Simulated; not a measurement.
Consider Sn.

The calculation's input:

```
crystal:
  lattice:
    - [-1.66643981, 1.70778749, 2.18280218]
    - [1.79387178, -1.85892325, 2.39165312]
    - [1.69371338, 1.88544402, -2.29756241]
  atoms:
    - { symbol: Sn, position: [0.0, 0.0, 0.0] }
hamiltonian:
  xc: lda
  pseudopotentials: { kind: paw }
kpoints:
  mp_grid: { grid: [6, 5, 6] }
  band_path:
    path:
      - [[0.0, -0.5, 0.5], [0.0, 0.0, 0.0], [0.0, 0.5, 0.0]]
      - [[0.0, 0.0, 0.5], [0.0, 0.0, 0.0], [-0.5, 0.0, 0.0]]
      - [[-0.5, -0.5, 0.5], [0.0, 0.0, 0.0], [-0.5, 0.5, 0.0]]
      - [[-0.5, 0.0, 0.5], [0.0, 0.0, 0.0]]
    npoints: 14
scf:
  occupations: { method: fermi_dirac, width: 0.05 }
  n_extra_bands: 6
output:
  forces: true
  stress: true
  eigenvalues: true
  fatbands: true
  write_density: true
  write_potential: true
  elf: true
  volumetric_format: npy
```

Command:

```sh
dft run input.yaml --threads 2 --pin off --max-ram 5632MiB --backend cpu --events-out ev --progress --plain --runs-dir out
```

Below, planes, directions and counts refer to the conventional cell (a = 3.23 Å, b = 3.39 Å, c = 3.42 Å, α = 95.55°, β = 114.67°, γ = 116.51°).

Space group P-1; a cell that goes back to a database of computed crystals (as listed there, or changed since), not necessarily the ambient phase; computed pressure about −5 GPa in this cell.

Theory: Kohn-Sham DFT of a periodic cell, LDA, built-in PAW.

**What can the converged valence pseudo-density and electron localisation function tell about the bonding?**

Sn–Sn (3.23 Å): ρ at the midpoint is about 0.17 e/Å³; the ELF is about 0.35 at the midpoint.

**Metal or insulator at this level of theory?**

It is gapless in this calculation (a metal or semimetal).

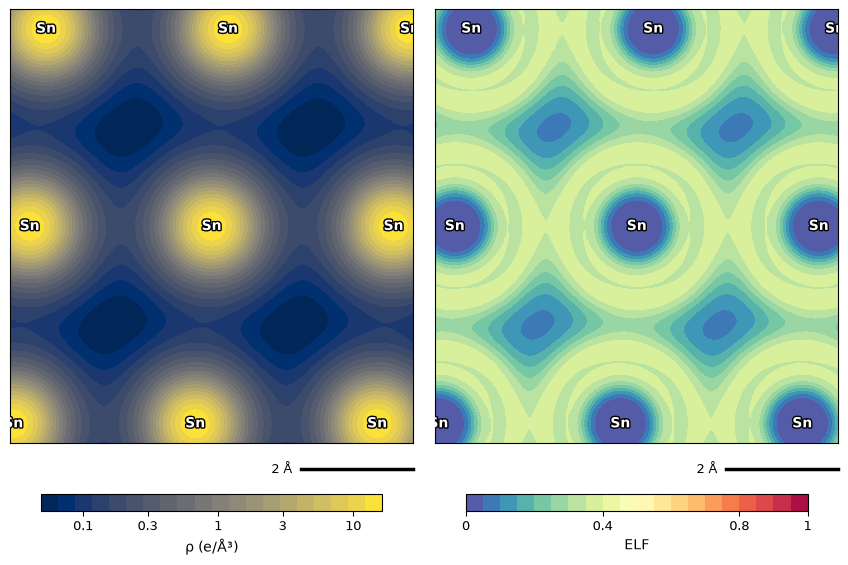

Computed valence pseudo-density and electron localisation function on the (011̄) plane of the conventional cell, in this order. 

Timing: the LDA band structure behind this needed 1.7 s (wall time) on 2 threads of Arm Neoverse V2, with a peak memory of 0.3 GiB. The host was shared with other jobs. The program was a development build.
